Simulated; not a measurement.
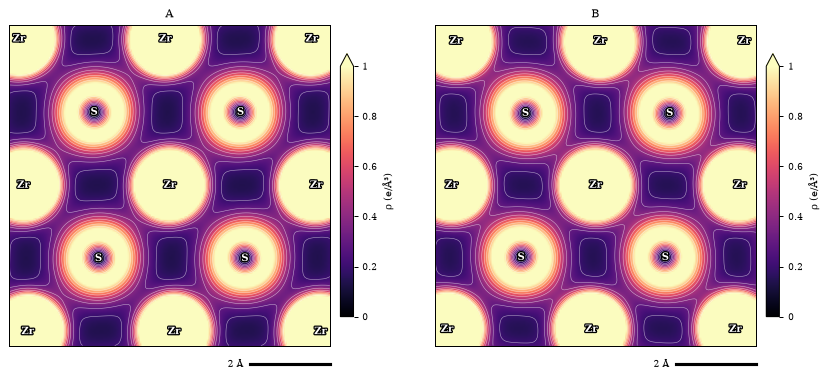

ZrS. The valence electron density of two cells that differ in size and shape, on the (101) plane of each (indices in the axes of the calculation cell), at one length scale and on one colour scale; one has 16.2 and the other 17.5 Å³ an atom.

Theory: DFT PBEsol, scalar-relativistic, plane waves, PAW.

The density is the valence pseudo-density of a PAW calculation; it isn't the true density close to the nuclei.

The larger cell:

```yaml
crystal:
  lattice:
    - [0.00000, 2.62182, 2.54433]
    - [2.62182, 0.00000, 2.54433]
    - [2.62182, 2.62182, 0.00000]
  atoms:
    - { symbol: Zr, position: [0.00000, 0.00000, 0.00000] }
    - { symbol: S, position: [0.50000, 0.50000, 0.50000] }
```

The smaller cell: a = 3.599 Å, b = 3.599 Å, c = 3.543 Å, α = 60.51°, β = 60.51°, γ = 58.99°.

Question: Which panel shows the smaller cell, and what does the compression change?

Answer: Panel B is the smaller cell, by 7 % in volume. From the larger cell to the smaller, the shortest Zr–S contact goes from 2.54 to 2.51 Å, and the density at its midpoint from 0.39 to 0.42 e/Å³; the pressure goes from −1.8 to 11 GPa.

Two timed runs behind this (PBEsol single point; inputs of 2 atoms) took 13 s of wall time each, on 2 threads of Intel Xeon at 2.7 GHz. Launch command: `dft run input.yaml --threads 2 --pin off --max-ram 5120MiB --backend cpu --events-out ev --progress --plain --runs-dir out`. The hosts were shared with other jobs. The program was a development build.
